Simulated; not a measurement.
Single-point calculation of GaS

GaS (P6₃/mmc, 8 atoms in the cell), computed with DFT, PBE, plane waves, PAW.

The structure derives from an entry of the Crystallography Open Database. The run did not end well.

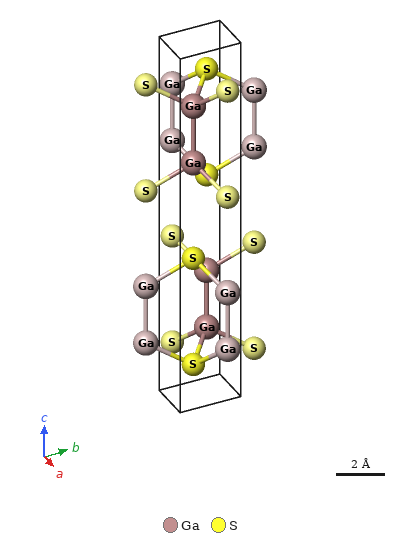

Figure 1. The structure as given in the input (ball-and-stick view of the cell of the calculation, seen slightly off an axis; neighbours outside the cell are drawn fainter).

## Input
```yaml
crystal:
  lattice:
    - [3.585, 0.0, 0.0]
    - [-1.7925, 3.1047010726, 0.0]
    - [0.0, 0.0, 15.5]
  atoms:
    - { symbol: Ga, position: [0.3333333333, 0.6666666667, 0.17] }
    - { symbol: Ga, position: [0.6666666667, 0.3333333333, 0.67] }
    - { symbol: Ga, position: [0.3333333333, 0.6666666667, 0.33] }
    - { symbol: Ga, position: [0.6666666667, 0.3333333333, 0.83] }
    - { symbol: S, position: [0.3333333333, 0.6666666667, 0.6] }
    - { symbol: S, position: [0.6666666667, 0.3333333333, 0.1] }
    - { symbol: S, position: [0.3333333333, 0.6666666667, 0.9] }
    - { symbol: S, position: [0.6666666667, 0.3333333333, 0.4] }
  symmetry: { detect: false }
kpoints:
  mp_grid: { grid: [14, 14, 3] }
scf:
  occupations: { method: fermi_dirac, width: 0.02 }
  mixing: { algorithm: anderson, beta: 0.7, ndim: 4 }
  eigensolver: { kind: davidson }
hamiltonian:
  xc: pbe
  pseudopotentials: { kind: paw, frozen_core: stored }
output:
  forces: true
  stress: true
  populations: true
  efg: { quadrupole_moments_barn: { Ga: 0.107, S: -0.0694 } }
  write_density: true
  write_potential: true
  elf: true
  volumetric_format: npy
```

Machine: 1 thread of Intel Xeon @ 2.50GHz (Skylake/Cascade Lake), 189 GiB of memory available, shared host.

Launch command:
```bash
dft run input.yaml --threads 1 --pin off --max-ram 3072MiB --backend cpu --events-out ev --progress --plain --runs-dir out
```

## Log
```
Engine: dft, x86_64-unknown-linux-gnu
Pseudopotentials: kind: paw
Pseudopotential: Ga, paw, valence charge 13, recommended cutoff 420 eV (normal), Ga.paw
Pseudopotential: S, paw, valence charge 6, recommended cutoff 420 eV (normal), S.paw
Functional definition: PBE
  parameter kappa = 0.804
  parameter beta = 0.06672455060314922
  exchange = pbe_x(kappa = kappa, mu = beta*pi^2/3)
  correlation = pbe_c(beta = beta)
Crystal: 8 atoms, lattice volume = 172.520 Å³
Basis set: ecut = 420 eV, 3333 PW (Γ), exchange–correlation on 48×48×216 points (8 copies of the dense FFT grid, shifted against one another)
Bands: 46, of which v1, the nominal top of the filled ones, is band 38 counted from 1 (37 counted from 0)
Symmetry: 1 space group operations
k-points: 296 of 588 (time reversal used)
Non-local potential: Ga, projectors of the file, l = 0: 2, l = 1: 2, l = 2: 3, l = 3: 1
Non-local potential: S, projectors of the file, l = 0: 2, l = 1: 2, l = 2: 2
PAW form: soft (Blöchl's): semilocal exchange-correlation on the pseudo side does not see the compensation charge
PAW one-centre angular grid: Ga, 590 points (default); XC on 64 Gauss nodes
PAW one-centre angular grid: S, 110 points (default); XC on 64 Gauss nodes
Initial density: superposition of atomic densities (neutral atoms: chi_scale 0, normalization atom), corrected by the library's trained network
Initial wavefunctions: pseudopotential atomic-orbital guess
Functional: x = pbe(κ = 0.804, μ = 0.2195149727645171), c = pbe(β = 0.06672455060314922)
SCF iter   1: F=—  HF=-18745.469038 eV  |F-HF|=—  |Δ(HF+E_count)|=         —  Δρ=1.30e-3  dr2=2.57e-3  ethr=1.77e-3  ⟨swp⟩=10.2  Hψ=63229  notcnv=0
preconditioner: auto → Resta (q_TF=auto, 2.380 Å⁻¹)  ε∞=4.0  [insulator: Δε(μ)=1.568 eV  Ē_g=14.157 eV  σ=0.020 eV  W_gap=1.00  n_scr=52 (ndim 4)  ℏωp=24.6 eV  f_vac=0.035  D(μ)=0.00/eV (n_scr^D=0)  ε∞_Penn≈4.0]
SCF iter   2: F=—  HF=-18745.469656 eV  |F-HF|=—  |Δ(HF+E_count)|=   6.18e-4  Δρ=4.90e-4  dr2=3.00e-4  ethr=3.39e-6  ⟨swp⟩=6.0  Hψ=43470  notcnv=0  defer=658  κ⁻¹=1.0e0(r=1)
SCF iter   3: F=—  HF=-18745.469873 eV  |F-HF|=—  |Δ(HF+E_count)|=   2.17e-4  Δρ=1.91e-4  dr2=4.61e-5  ethr=3.94e-7  ⟨swp⟩=4.7  Hψ=38291  notcnv=0  defer=240  κ⁻¹=7.5e-2(r=2)
SCF iter   4: F=—  HF=-18745.469980 eV  |F-HF|=—  |Δ(HF+E_count)|=   1.07e-4  Δρ=1.05e-4  dr2=1.38e-5  ethr=6.07e-8  ⟨swp⟩=4.4  Hψ=43135  notcnv=0  defer=154  κ⁻¹=1.2e-2(r=3)
iter 5 solved again at ethr=1.53e-9 eV; its pass at ethr=1.82e-8 eV (dr2=1.16e-6 eV) is discarded
SCF iter   5: F=—  HF=-18745.469972 eV  |F-HF|=—  |Δ(HF+E_count)|=   8.37e-6  Δρ=2.42e-5  dr2=1.17e-6  ethr=1.53e-9  ⟨swp⟩=2.3  Hψ=66101  notcnv=0  defer=64  κ⁻¹=6.3e-3(r=3)
```

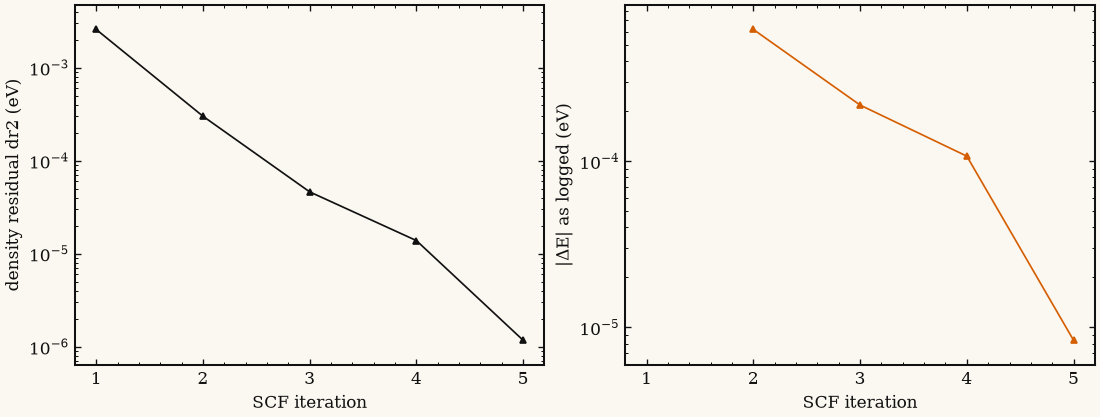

Figure 2. Convergence of the self-consistent field: density residual dr2 and size of the energy change against the SCF iteration. The run ended after 5 iterations.

## Outcome

```json
{"quantity": "outcome", "value": "stopped at the time limit"}
{"quantity": "space group (tolerance 0.01 Å)", "value": "P6₃/mmc (194)"}
{"quantity": "wall time", "value": "11 min"}
{"quantity": "peak memory", "value": "1.1 GiB"}
```

## Diagnosis

Settings chosen away from the usual ones: crystal.symmetry = {"detect": false}, scf.mixing.algorithm = "anderson", scf.mixing.beta = 0.7, scf.mixing.ndim = 4, scf.eigensolver.kind = "davidson". The run was cut off by its time limit, so the output is incomplete.
